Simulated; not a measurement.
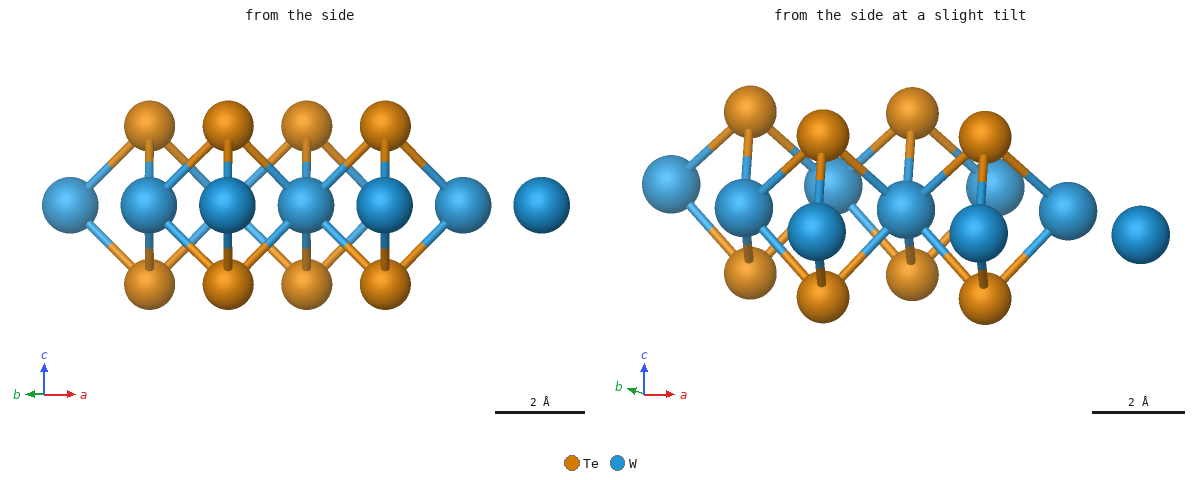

A ball-and-stick picture of a periodic sheet, seen from the side and from the side at a slight tilt. The surface normal points up in side views; the vacuum is left out. 2×2 cells are drawn in the plane, with atoms at the edges repeated.

The cell holds 2 Te, 1 W.

Q: Name the terminations.

A: The top face ends in Te, the bottom face in Te. The two faces are alike.

Q: Read the thickness off the scale bar.

A: About 3.6 Å from the lowest to the highest atom.

Q: Go down through the slab and list the planes.

A: Three planes: Te / W / Te.

Q: Describe the bonding.

A: Each Te has three W in a trigonal pyramidal arrangement at about 2.7 Å. W is linked to six Te in a trigonal prismatic arrangement at about 2.7 Å. Not all metal-metal contacts are counted. The bonds build Te2W layers parallel to the surface.

It goes back to a structure listed in the Materials Project. The cell was then strained or its atoms displaced on purpose. It was the input of a calculation with the program.

Timing: the PBE+D3(BJ) single point behind this (3 atoms in its input) took 1.7 min on one thread of Intel Xeon at 2.5 GHz (Skylake/Cascade Lake), with a peak memory of 0.83 GiB. The host was shared with other jobs. The program was a development build.
